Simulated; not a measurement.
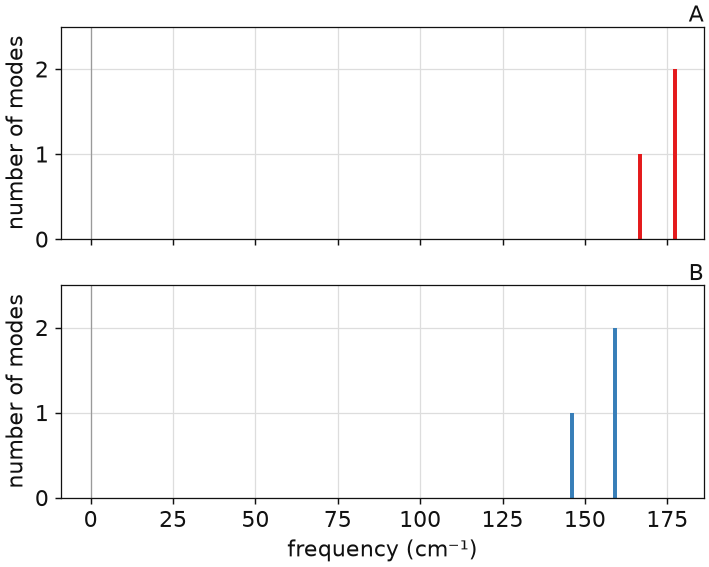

The figure compares two calculations of the zone-centre optical phonon frequencies (the three acoustic modes are left out). The first is for NbRu, space group P4/mmm (No. 123).

Cell as given: a = 2.971 Å, b = 2.971 Å, c = 3.326 Å, α = 90.00°, β = 90.00°, γ = 90.00°; 2 atoms.

Calculation: harmonic phonon frequencies at the zone centre with atoms at rest in the given cell, without the long-range term of polar modes, the three translations left out, imaginary frequencies are negative; plane waves with PAW datasets, Γ-centred k mesh. Level: LDA, no spin polarisation.

| setting | value |
| --- | --- |
| wave cutoff | 420 eV |
| k mesh | 14×14×12 |
| occupations | Fermi–Dirac |
| smearing width | 0.15 eV |
| pressure | 10 GPa |
| phonon method | linear response |

In the second, the cell is expanded by 3.6 % in volume, to 15.20 Å³/atom, with shape and atoms relaxed (pressure 0 GPa against 10).

Which of A and B is the second calculation, and what did the change do?

B. The highest mode falls from 177.2 to 159.2 cm⁻¹ (−10 %) and the lowest optical mode falls from 166.7 to 146.1 cm⁻¹ (−12 %). The shift of the highest mode amounts to a Grüneisen parameter of 3.06.

For both, limits of the calculation: metal sensitive to the k mesh.

Timing: of two timed runs behind this (LDA phonon), the shorter took 95 s of wall time and the longer 1.7 min, on one thread of Arm Neoverse V1 or Arm Neoverse V2. Launch command: `dft run input.yaml --threads 1 --pin off --max-ram 3072MiB --backend cpu --events-out ev --progress --plain --runs-dir out`. The hosts were shared, and the program was a development build.
